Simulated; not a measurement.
CsCaBr3: several calculations on one system

### Relaxation

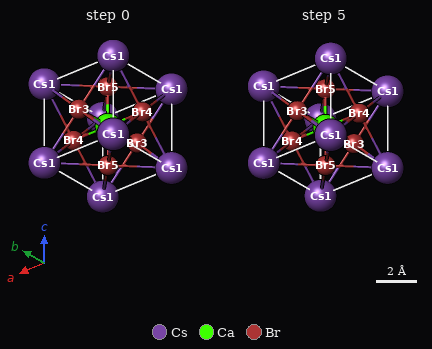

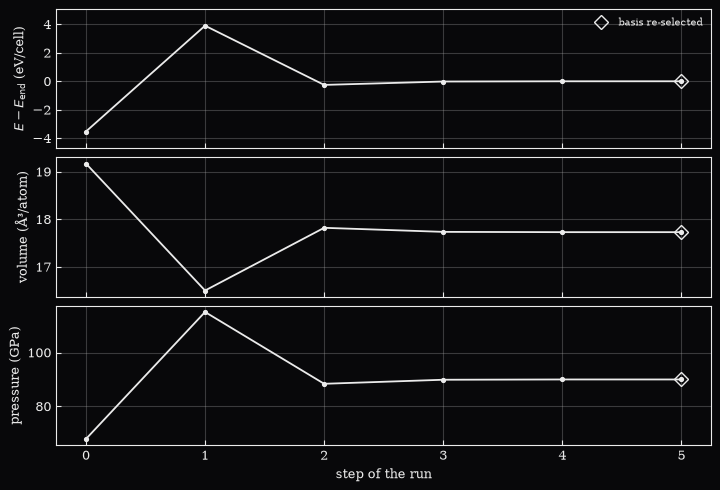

First and last geometry of a relaxation of a crystal of CsCaBr3 (set up in Pm-3m), with the history of the run. The picture is a ball-and-stick view of the cell of the calculation, seen from a free direction.

Case: relaxed at 90 GPa.

Computed with DFT r2SCAN, scalar-relativistic, plane waves, PAW. Set-up: plane-wave cutoff 500 eV; k-point mesh 6 × 6 × 6; occupations gaussian; smearing width 0.02 eV; target pressure 90 GPa; no spin polarisation; cell and atoms relaxed; force threshold 0.008 eV/Å; at most 50 steps.

What do the curves and the structures tell?

It converged. The atoms keep their places relative to the cell (all moves are under 0.005 Å). Cell: a = b = c 4.577 → 4.459 Å (−2.6 %). Volume −7.5 %. Near-neighbour distances that change, for instance: Br–Cs 3.236 → 3.153 Å, Br–Ca 2.288 → 2.229 Å. The space group stays Pm-3m (No. 221). The energy rises by 3.527 eV per cell of the calculation in 4 accepted moves (5 points after the start). With the target pressure of 90 GPa, the enthalpy E + pV changes by −0.523 eV per cell of the calculation. All forces vanish by symmetry, so only the cell relaxes. Pressure: 67.88 GPa at the start and 90.00 GPa at the end. The SCF was repeated once at an unchanged geometry on a basis and grid sized afresh for the cell, which shifted the energy by 1.4 meV per cell of the calculation at most. The run took 40 s on 1 thread of Arm Neoverse V2, on a shared host, peak memory 0.59 GiB.

```
step  E − E(0), meV/atom  pressure, GPa  volume, Å³/atom                      note
   0                0.00          67.88           19.172                          
   1             1486.05         115.08           16.502                          
   2              654.42          88.39           17.821                          
   3              701.89          89.90           17.735                          
   4              705.16          90.00           17.730                          
   5              705.45          90.00           17.730  same geometry, new basis
```

### Relaxation

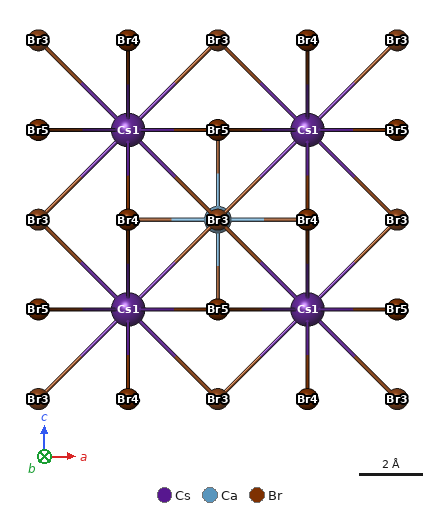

A crystal of CsCaBr3 (set up in Pm-3m), before the relaxation. A ball-and-stick model of the cell of the calculation, seen along the b axis.

Case: relaxed at -1 GPa.

All numbers below come from DFT r2SCAN, scalar-relativistic, plane waves, PAW.

Input file:
```yaml
crystal:
  lattice:
    - [5.7272118959, 0.0, 0.0]
    - [0.0, 5.7272118959, 0.0]
    - [0.0, 0.0, 5.7272118959]
  atoms:
    - { symbol: Cs, position: [0.0, 0.0, 0.0] }
    - { symbol: Ca, position: [0.5, 0.5, 0.5] }
    - { symbol: Br, position: [0.5, 0.0, 0.5] }
    - { symbol: Br, position: [0.0, 0.5, 0.5] }
    - { symbol: Br, position: [0.5, 0.5, 0.0] }
basis:
  ecutwfc: 500
kpoints:
  mp_grid: { grid: [4, 4, 4] }
hamiltonian:
  xc: r2scan
scf:
  occupations: { method: gaussian, width: 0.02 }
output:
  forces: true
  stress: true
  eigenvalues: true
relax:
  adjacent_minimum: "off"
  f_tol: 0.008
  max_steps: 50
  cell: { stress_tol: 0.08, p_target: -1.0 }
```

Launched with:
```bash
dft run input.yaml --threads 1 --pin off --max-ram 2560MiB --backend cpu --events-out ev --progress --plain --runs-dir out
```

Where does the relaxation end?

Answer. The atoms keep their places relative to the cell (all moves are under 0.005 Å). The volume changes by +3.9 %, with a = b = c 5.727 → 5.801 Å (+1.3 %). Near-neighbour distances that change, for instance: Cs1–Br3 4.050 → 4.102 Å, Ca2–Br3 2.864 → 2.901 Å. The space group stays Pm-3m (No. 221). The energy rises by 5.6 meV per atom in 2 accepted moves (3 points after the start). With the target pressure of -1 GPa, the enthalpy E + pV changes by −3.6 meV per atom. All forces vanish by symmetry, so only the cell relaxes. Pressure: −0.22 GPa at the start and −0.97 GPa at the end. At 1 point the geometry stayed and the basis and grid were re-selected for the new cell (energy shift of 0.1 meV per atom at most each time). Cost: 31 s on 1 thread of Arm Neoverse V2, on a shared host, peak memory 0.81 GiB.

The end point in the same view:

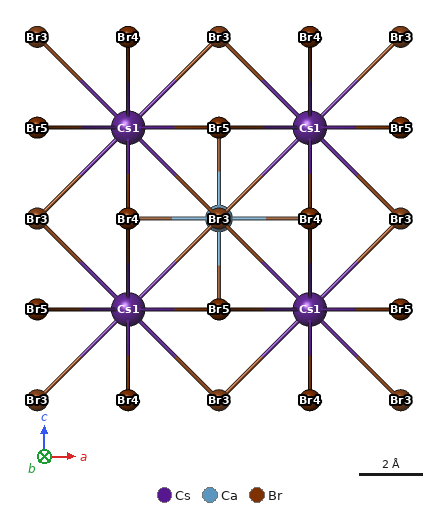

### Series

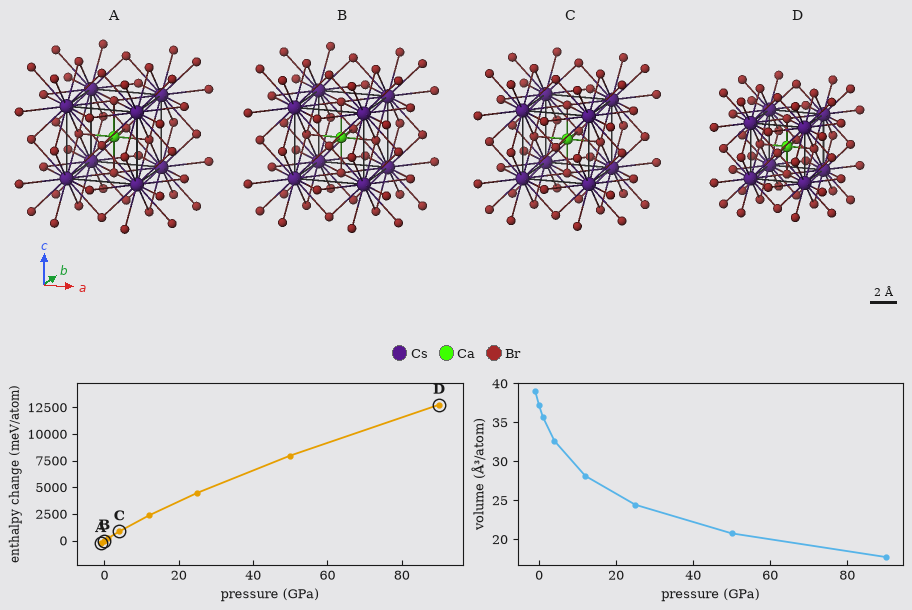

Members of a series of calculations on crystalline CsCaBr₃ (set up in Pm-3m), marked on the first curve. A ball-and-stick model of the cell of the calculation, seen slightly off an axis.

Level of theory: DFT r2SCAN, scalar-relativistic, plane waves, PAW. Settings: plane-wave cutoff 500 eV; occupations gaussian; smearing width 0.02 eV; no spin polarisation. The k-mesh is chosen for each cell (4×4×4, 6×6×6).

Q: How does the crystal respond to pressure?

A: The structure is relaxed at several pressures. A (pressure −1.0 GPa): enthalpy change −238 meV/atom, volume 39.04 Å³ per atom. B (pressure 0.0 GPa): enthalpy change 0.0 meV/atom, volume 37.21 Å³ per atom. C (pressure 4.0 GPa): enthalpy change 865 meV/atom, volume 32.63 Å³ per atom. D (pressure 90.0 GPa): enthalpy change 12745 meV/atom, volume 17.73 Å³ per atom. The rest compares A with D. Cell: a = b = c 5.801 → 4.459 Å (−23.1 %). Volume −54.6 %. Among the bonded contacts that change: Br–Cs 4.102 → 3.153 Å, Br–Ca 2.901 → 2.229 Å.
